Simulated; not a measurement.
ZrS2: several calculations on one system

**1. Scan**

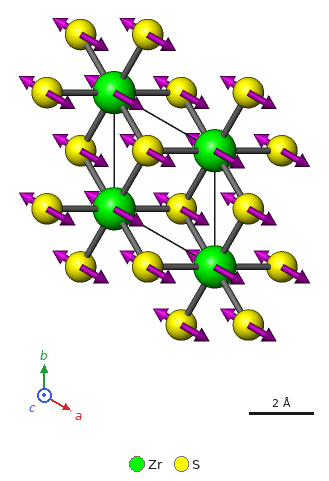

A scan of a crystal of ZrS2 (P-3m1): a normal mode of wave vector (0, 0, 1/2) of the primitive cell, folded into a doubled cell, (one arbitrary combination within a set of 2 degenerate modes) is frozen in with the cell fixed, the amplitude being the largest displacement of an atom. The picture shows the reference cell. The purple arrows give the direction of positive displacement. Style: ball-and-stick. Shown: the cell of the calculation, repeated 1 × 1 × 1 with one cell outlined, along the c axis.

Theory: DFT PBE+D3(BJ), scalar-relativistic, plane waves, PAW. Settings: plane-wave cutoff 420 eV; k-point mesh 12 × 12 × 4; occupations gaussian; smearing width 0.05 eV; no spin polarisation. Energies (free energies at the smearing named) are counted from the relaxed crystal.

The input:
```yaml
crystal:
  lattice:
    - [3.6350197006, 0.0, 0.0]
    - [-1.8175098503, 3.148019404, 0.0]
    - [0.0, 0.0, 11.4454908644]
  atoms:
    - { symbol: Zr, position: [0.0, 0.0, 0.0] }
    - { symbol: Zr, position: [0.0, 0.0, 0.5] }
    - { symbol: S, position: [0.3333333333, 0.6666666667, 0.1276226942] }
    - { symbol: S, position: [0.3333333333, 0.6666666667, 0.6276226942] }
    - { symbol: S, position: [0.6666666667, 0.3333333333, 0.3723773058] }
    - { symbol: S, position: [0.6666666667, 0.3333333333, 0.8723773058] }
basis:
  ecutwfc: 420
kpoints:
  mp_grid: { grid: [12, 12, 4] }
hamiltonian:
  xc: pbe
  dispersion: d3bj
scf:
  occupations: { method: gaussian, width: 0.05 }
output:
  forces: true
  stress: true
  eigenvalues: true
  write_density: true
  write_potential: true
  elf: true
  volumetric_format: npy
```

Command:
```bash
dft run input.yaml --threads 2 --pin off --max-ram 5120MiB --backend cpu --events-out ev --progress --plain --runs-dir out
```

Question: What energies does the calculation give (the amplitude: −0.40, −0.30, −0.20, −0.10, 0.00, 0.05, 0.10, 0.15, 0.20, 0.25, 0.30, 0.35, 0.40 Å)?

Answer:
```
largest displacement (Å)  ΔE (meV/cell)
                   −0.40           81.6
                   −0.30           48.4
                   −0.20           22.4
                   −0.10            5.7
                    0.00            0.0
                    0.05            1.4
                    0.10            5.7
                    0.15           12.7
                    0.20           22.4
                    0.25           34.3
                    0.30           48.4
                    0.35           64.3
                    0.40           81.6
```

Points that are alike by symmetry were computed once.

The harmonic wavenumber of the mode is 33 cm⁻¹, a stable vibration. The lowest computed point lies at the amplitude 0.00 Å (0.0 meV/cell). The well is symmetric.

The computed profile (hollow markers are points alike by symmetry):

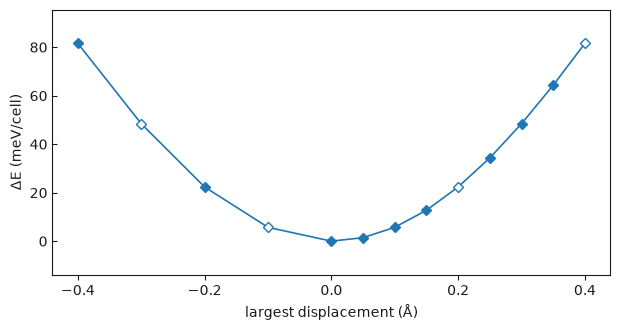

**2. Energy map**

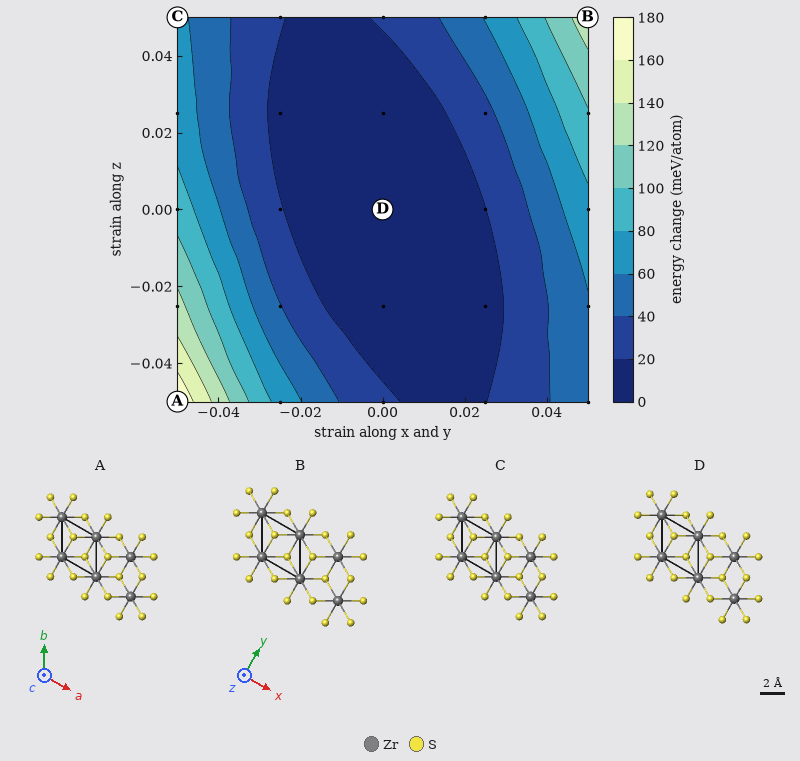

Solid ZrS2 (P-3m1): the cell is strained equally along x and y and separately along z, with the atoms kept at their fractional coordinates. x, y and z are the Cartesian axes of the input. The map is interpolated between the computed points (dots). The lettered frames are marked on it. A ball-and-stick model of the cell of the calculation, repeated 2 × 1 × 1 with one cell outlined, seen along the c axis.

Level of theory: DFT PBE+D3(BJ), scalar-relativistic, plane waves, PAW. Set-up: plane-wave cutoff 420 eV; k-point mesh 12 × 12 × 6; occupations gaussian; smearing width 0.05 eV; no spin polarisation. Energies (free energies at the smearing named) are counted from the relaxed crystal.

> Describe the energy landscape.

In pairs of (strain along x and y; strain along z): the lowest computed point lies at (0.000, 0.000) (0.0 meV/atom), the highest at (−0.050, −0.050) (176.7 meV/atom). The valley is tilted: raising the in-plane strain is made harder by raising the strain along z (cross term 0.53 of the geometric mean of the two curvatures). Over the ranges scanned the energy rises more along the first axis, the in-plane strain. The pressure runs from −10.8 GPa at (0.050, 0.050) to 20.7 GPa at (−0.050, −0.050). The frames lie at A (−0.050, −0.050): 176.7 meV/atom, B (0.050, 0.050): 131.5 meV/atom, C (−0.050, 0.050): 64.7 meV/atom, D (0.000, 0.000): 0.0 meV/atom.

The computed points:

Rows: strain along x and y; columns: strain along z; values in meV/atom.

```tsv
	−0.050	−0.025	0.000	0.025	0.050
−0.050	176.7	126.4	91.7	71.4	64.7
−0.025	73.7	40.7	21.5	15.4	21.3
0.000	24.0	5.8	0.0	5.8	22.4
0.025	19.7	14.1	19.7	35.6	61.2
0.050	53.6	58.9	74.0	98.4	131.5
```

**3. One mode**

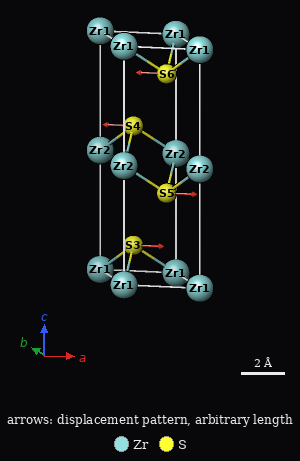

One vibrational mode of a crystal of ZrS2 at the zone centre of a doubled cell. The red arrows give the relative displacements of the atoms. A ball-and-stick model of the cell of the calculation, seen slightly off an axis.

The calculation used DFT PBE+D3(BJ), scalar-relativistic, plane waves, PAW.

Input
```yaml
crystal:
  lattice:
    - [3.6350197006, 0.0, 0.0]
    - [-1.8175098503, 3.148019404, 0.0]
    - [0.0, 0.0, 11.4454908644]
  atoms:
    - { symbol: Zr, position: [0.0, 0.0, 0.0] }
    - { symbol: Zr, position: [0.0, 0.0, 0.5] }
    - { symbol: S, position: [0.3333333333, 0.6666666667, 0.1276226942] }
    - { symbol: S, position: [0.3333333333, 0.6666666667, 0.6276226942] }
    - { symbol: S, position: [0.6666666667, 0.3333333333, 0.3723773058] }
    - { symbol: S, position: [0.6666666667, 0.3333333333, 0.8723773058] }
basis:
  ecutwfc: 420
kpoints:
  mp_grid: { grid: [12, 12, 4] }
hamiltonian:
  xc: pbe
  dispersion: d3bj
scf:
  occupations: { method: gaussian, width: 0.05 }
output:
  eigenvalues: true
phonons:
  method: fd
  supercell: [1, 1, 1]
  amplitude: 0.02
  eigenvectors: true
  dielectric: false
```

Run as
```bash
dft run input.yaml --threads 2 --pin off --max-ram 5120MiB --backend cpu --events-out ev --progress --plain --runs-dir out
```

Frequencies are those without the non-analytic (LO–TO) term.

Question: What mode is this, and where does it lie in the spectrum?

Answer: This is a doubly degenerate mode (one member of the set is drawn) at 7.41 THz, level 5 of 10, counted from below (the three translations aside). The Zr atoms stay at rest; all motion is along a of the drawn cell; atoms of one kind move against one another, with no net shift of their sublattice. It changes sign from one half of the doubled cell to the other: it belongs to the zone boundary, q = (0, 0, 1/2) in the reciprocal vectors of the undoubled cell.

Wall time of the runs, where recorded: PBE+D3(BJ) single point (33 runs, 3 to 6 atoms), 2.1 to 21 s each; PBE+D3(BJ) phonon run, 81 s. They ran on 2 threads of AMD EPYC 7R43 (Zen 3). This isn't a like-for-like benchmark. The hosts were shared, and the program was a development build.
